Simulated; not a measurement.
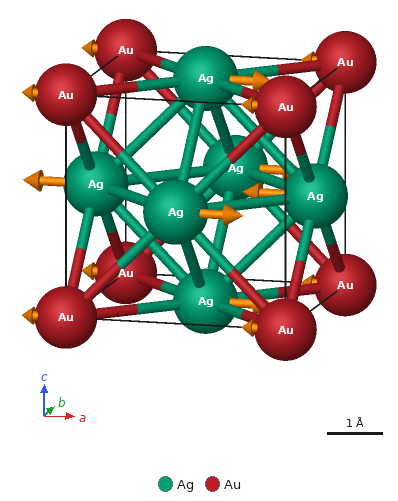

Phonons of crystalline Ag₃Au at 1.02 times its rest volume, space group Pm-3m (No. 221), at the zone centre. The optical levels lie at 88 (×3), 99 (×3), 145 (×3) cm⁻¹. One mode is drawn. Displacements are drawn as orange arrows; their common scale and sign are arbitrary. The picture is a ball-and-stick view of the cell of the calculation, seen slightly off an axis.

These are results of DFT PBE, scalar-relativistic, plane waves, PAW, not measurements. Set-up: plane-wave cutoff 420 eV; k-point mesh 10 × 10 × 10; occupations fermi dirac; smearing width 0.15 eV; no spin polarisation.

The frequencies depend somewhat on the k-mesh and the smearing.

Q: Which of these frequencies is the drawn mode's?

A: The level at 145 cm⁻¹. This is the T₁u mode (triply degenerate; one member of the set is drawn), the highest optical level, infrared-active by symmetry. All motion is along a; the kinetic energy is shared as Ag 89 %, Au 11 %. The crystal is a metal, so free carriers screen the infrared response.

Run time: the PBE phonon run behind this took 14 min (wall time) on 2 threads of AMD EPYC 7R43 (Zen 3), with a peak memory of 1.8 GiB. Launch command: `dft run input.yaml --threads 2 --pin off --max-ram 6144MiB --backend cpu --events-out ev --progress --plain --runs-dir out`. The host was shared, and the program was a development build.
